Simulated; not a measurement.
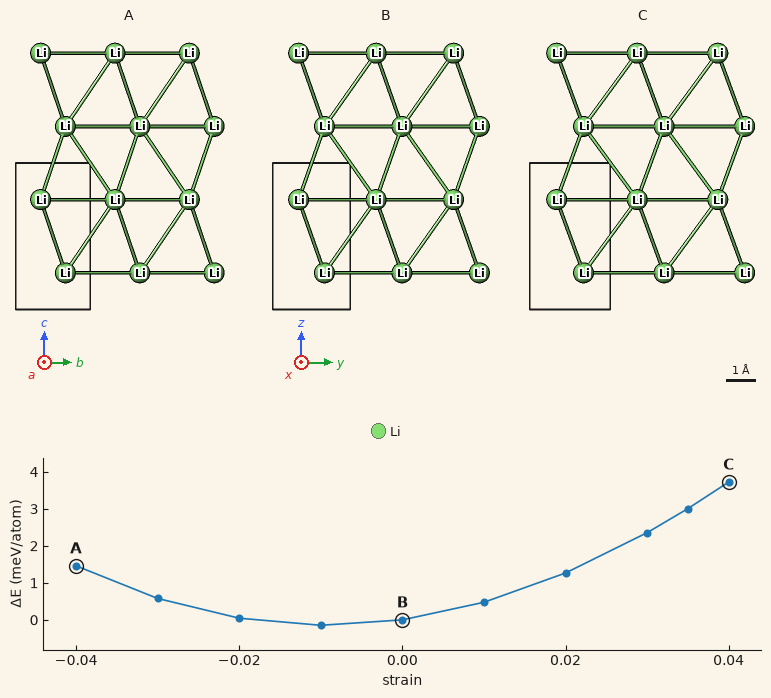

Solid Li (P6_3/mmc): the cell is strained along y alone, with the atoms kept at their fractional coordinates. x, y and z are the Cartesian axes of the input. The lettered frames are marked on the plot. Style: ball-and-stick. Shown: the cell of the calculation, repeated 2 × 3 × 2 with one cell outlined, along the a axis.

Theory: DFT r2SCAN, scalar-relativistic, plane waves, PAW. Set-up: plane-wave cutoff 500 eV; k-point mesh 18 × 18 × 10; occupations gaussian; smearing width 0.15 eV; no spin polarisation. Energies (free energies at the smearing named) are counted from the cell as listed in its source, which wasn't relaxed.

Read off the main features of the energy profile.

Answer. The lowest computed point lies at the strain −0.01 (−0.15 meV/atom). The end points stand at 1.46 meV/atom (−0.04) and 3.72 meV/atom (0.04). The curvature at zero strain, (1/V) d²E/dε², is about 25 GPa; it is C₂₂ with clamped ions. The distortion takes the space group from P6_3/mmc to Cmcm. At the strain −0.04 the cell of the drawing goes b 3.111 → 3.018 Å, γ 120.0° → 121.0°.

Time and hardware: 10 of the runs behind this (r2SCAN single point; inputs of 2 atoms) took 11 to 26 s of wall time each (median 23 s), on one thread of Arm Neoverse V1. Launch command: `dft run input.yaml --threads 1 --pin off --max-ram 2560MiB --backend cpu --events-out ev --progress --plain --runs-dir out`. The hosts were shared, and the program was a development build.
